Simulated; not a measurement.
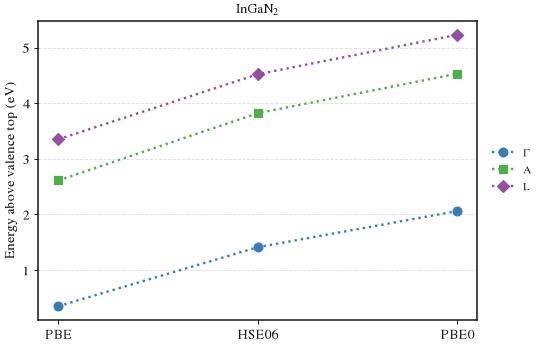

Lowest conduction level at each named k point, counted from the valence-band top at Γ, by several methods on one cell of InGaN2, space group P3m1, 4 atoms in the cell, relaxed with r2SCAN; a = 3.359 Å, c = 5.505 Å (hexagonal axes). All runs are without spin-orbit coupling and carry no moments. The names follow the standardised cell of this lattice; in reduced coordinates of the cell that was run, A is (0, 0, 0.5) and L is (0.5, 0, 0.5). The cell is at 5 GPa in PBE.

| method | program | Γ (eV) | A (eV) | L (eV) |
| --- | --- | --- | --- | --- |
| PBE | unnamed code | 0.35 | 2.61 | 3.35 |
| HSE06 | unnamed code | 1.41 | 3.82 | 4.52 |
| PBE0 | unnamed code | 2.06 | 4.53 | 5.23 |

Q: Estimate the G0W0@PBE values. It was run as: PBE, built-in PAW set, 6×6×4 k mesh, 420 eV cutoff, fixed occupations, G0W0 with empty bands 160, screening cutoff 120 eV and frequency treatment contour deformation.

A: It starts from PBE, whose row gives 0.35 eV at Γ. G0W0@PBE gives 0.83 eV at Γ, 3.22 eV at A and 3.79 eV at L, which is +0.48 eV from PBE at Γ.

Q: Does G0W0@PBE shift these levels rigidly from PBE?

A: The shifts are +0.48 eV at Γ, +0.61 eV at A and +0.44 eV at L, and at points that aren't plotted +0.55 eV (M) and +0.57 eV (H): over the named points that both runs hold, a spread of 0.17 eV on a mean of 0.53 eV, so one shift describes them only roughly.

Q: How do the methods rank at Γ?

A: From low to high: PBE 0.35, G0W0@PBE 0.83, HSE06 1.41, PBE0 2.06 eV.

Settings. PBE: built-in PAW set, 12×12×6 k mesh, 420 eV cutoff, Fermi-Dirac smearing of 0.02 eV. HSE06: built-in PAW set, 6×6×4 k mesh, 420 eV cutoff, fixed occupations. PBE0: built-in PAW set, 6×6×4 k mesh, 420 eV cutoff, fixed occupations.

These are four of the 6 methods that were run on this cell. The cell comes from a database of computed structures, and whether it is the stable form of this composition wasn't checked. HSE06 and PBE0: the k mesh is thin for exact exchange. HSE06 and PBE0: the PAW data sets were made with another functional. LDA, GGA and most meta-GGA functionals understate gaps. G0W0@PBE: the filled d shell of Ga and In makes such GW gaps lie low. G0W0@PBE: the GW screening of so narrow a gap isn't settled on this k mesh. G0W0@PBE: the k mesh is thin for GW. The names follow the standardised cell of this lattice; in reduced coordinates of the cell that was run, M is (0.5, 0, 0) and H is (0.333, 0.333, 0.5). The GW values are at finite bands, cutoffs and mesh, short of the basis limit.

Cost: 4 timed runs behind this (inputs of 4 atoms) took 8.1 s to 3.9 min of wall time each, on 2 to 4 threads of Arm Neoverse V2 or Intel Xeon at 2.5 GHz (Skylake/Cascade Lake). Of these: PBE single point, 8.1 s on 4 threads; PBE0 single point, 74 s on 2 threads; HSE06 single point, 2.4 min on 4 threads. Launch command of the longest: `dft run input.yaml --threads 2 --pin off --max-ram 2211MiB --backend cpu --events-out ev --progress --plain --runs-dir out`. This isn't a like-for-like benchmark. The hosts were shared with other jobs. The program was a development build.
